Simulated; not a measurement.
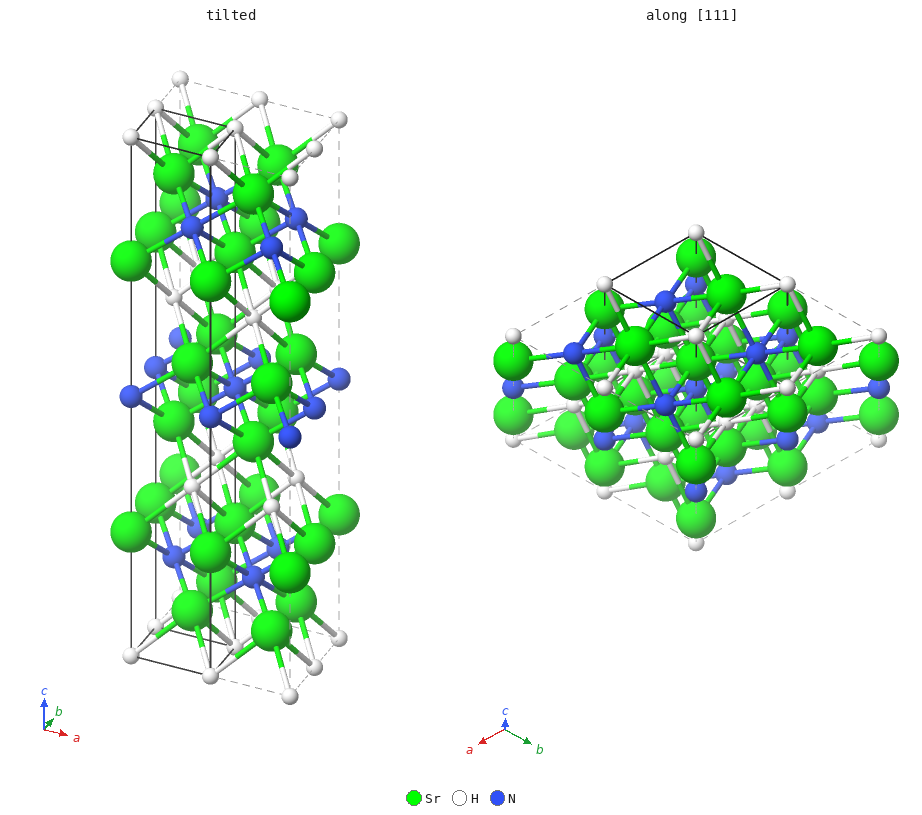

Drawn in the ball-and-stick manner and seen slightly off an axis and along [111]. Solid lines give the conventional unit cell, repeated here 2×2×1 times.

Give a description of the structure.

- The formula is Sr2HN.
- It belongs to space group R-3m (No. 166) and has a rhombohedral (trigonal R) lattice.
- The cell has 12 atoms, namely 6 Sr, 3 H, 3 N.
- The neighbours of Sr are three N and three H in a distorted octahedral arrangement. H bonds to six Sr in a distorted octahedral arrangement. The neighbours of N are six Sr in a distorted octahedral arrangement.
- The bonds build a three-dimensional framework.

Provenance: a structure listed in the Materials Project. Earlier steps of the study may have refined or changed the cell and positions. An electronic-structure calculation with the program was run on it.

Run time: the run behind this (4 atoms in its input) took 23 s of wall time on one thread of Arm Neoverse V2. The host was shared, so the time is rough. The program was a development build.
